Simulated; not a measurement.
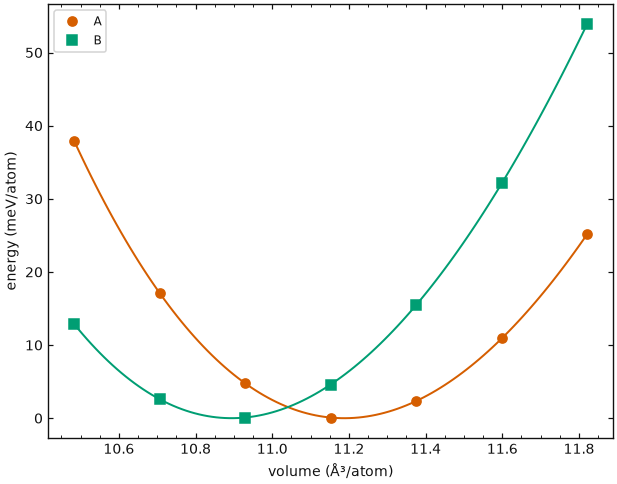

Plotted: energy against volume, with one curve for each functional, for HfO₂ (space group Fm-3m). The labels are replaced by letters. In alphabetical order the cases are: PBE + D4; rPW86-PBE + rVV10.

How it was computed, with an electronic-structure code: plane-wave DFT, no spin polarisation; energies at scaled volumes of the given cell, shape and fractions fixed, counted from the fit's minimum, third-order Birch-Murnaghan fit. All runs: no spin polarisation.

- k mesh: 9×9×9
- occupations: Fermi–Dirac
- smearing width: 0.05 eV
- potentials: built-in PAW
- wave cutoff: 420 eV

### Which letter stands for which functional?

A: rPW86-PBE + rVV10; B: PBE + D4.

Caveats: the functional was run on potentials made for another functional (rPW86-PBE + rVV10).

Timing: 16 timed runs behind this (inputs of 3 atoms) needed 1 to 11 s of wall time each (median 1.5 s), on 2 threads of Arm Neoverse V1. The hosts were shared with other jobs. The program was a development build.
